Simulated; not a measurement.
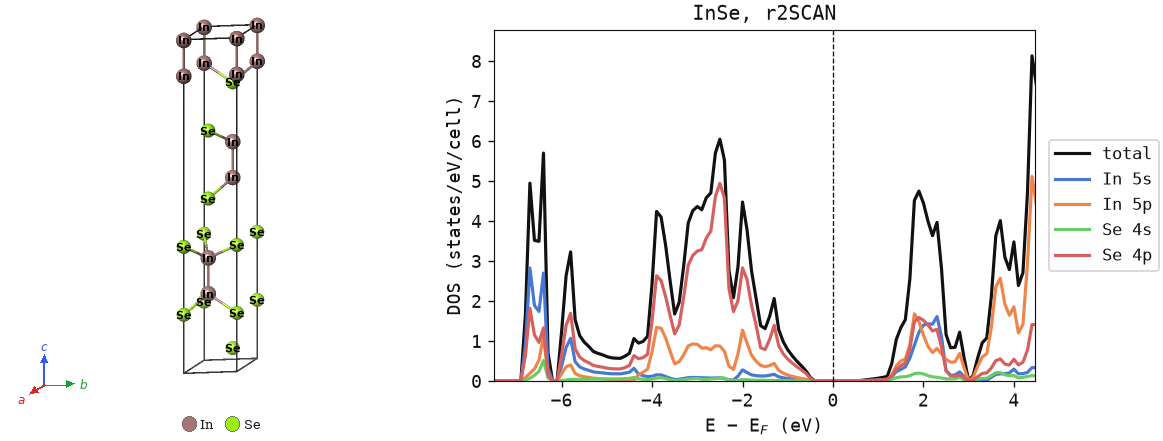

Density of states of InSe, space group R3m, 4 atoms in the cell, InSe type, beside the structure. Computed with an electronic-structure code: DFT r2SCAN, scalar-relativistic, plane waves, PAW, no spin polarisation, 10×10×10 k mesh, 500 eV cutoff. Energies are counted from the Fermi level. The partial curves are projected on Löwdin-orthogonalised atomic shells.

There is a gap; over the k points computed it is 0.93 eV. By projected weight, the top eV of the valence band is Se 4p (70 %) and In 5p (20 %); the bottom eV of the conduction band is In 5p (35 %), Se 4p (30 %) and In 5s (25 %). The upper group of valence states starts about 6.3 eV under the valence-band top (which lies at −0.5 eV on this axis), with a gap beneath it; it holds about 14 electrons a cell.

Timing: the r2SCAN single point behind this (4 atoms in its input) took 2.2 min of wall time on 4 threads of Arm Neoverse V2, with a peak memory of 1.8 GiB. The host was shared, so the time is rough. The program was a development build.
